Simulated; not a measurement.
CuCl (space group R3m, No. 160): the input geometry of an electronic-structure calculation (not necessarily at equilibrium).

```yaml
crystal:
  lattice:
    - [3.81060, 0.00000, 0.00000]
    - [-1.90530, 3.30007, 0.00000]
    - [0.00000, 0.00000, 9.16300]
  atoms:
    - { symbol: Cu, position: [0.33333, 0.66667, 0.67797] }
    - { symbol: Cl, position: [0.33333, 0.66667, 0.42236] }
    - { symbol: Cu, position: [0.00000, 0.00000, 0.01131] }
    - { symbol: Cl, position: [0.00000, 0.00000, 0.75569] }
    - { symbol: Cu, position: [0.66667, 0.33333, 0.34464] }
    - { symbol: Cl, position: [0.66667, 0.33333, 0.08903] }
```

Bonds are taken as Cl–Cu below 2.6 Å; no other contact counts. Atoms with one bond or none are removed and atoms with two bonds are replaced by edges, until no such atom is left.

Derive the underlying net.

The result is a uninodal 4-connected, three-periodic net: Cu and Cl are 4-connected nodes. It is the dia net, known from diamond, zinc blende and cristobalite. It is a single net, without interpenetration.

```tsv
node	links	point symbol	coordination sequence
Cu and Cl	4	6⁶	4 12 24 42 64
```

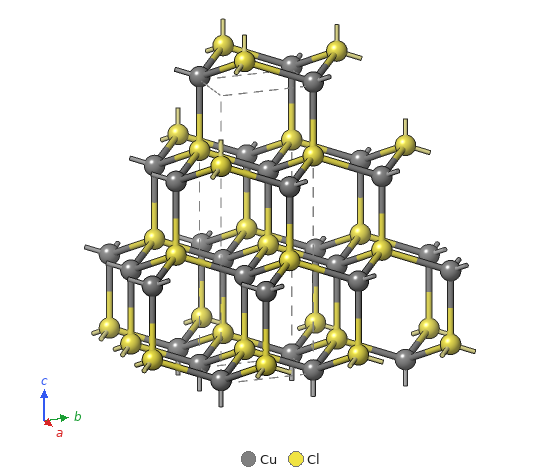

Nodes are coloured by element. Edges to nodes outside the piece are drawn as stubs.

Timing: the PBEsol single point behind this (2 atoms in its input) was stopped at its time limit after 23 s of wall time on one thread of Arm Neoverse N1, with a peak memory of 0.41 GiB. Launch command: `dft run input.yaml --threads 1 --pin off --max-ram 1228MiB --backend cpu --events-out ev --progress --plain --runs-dir out`. The host was shared, so the time is rough. The program was a development build.
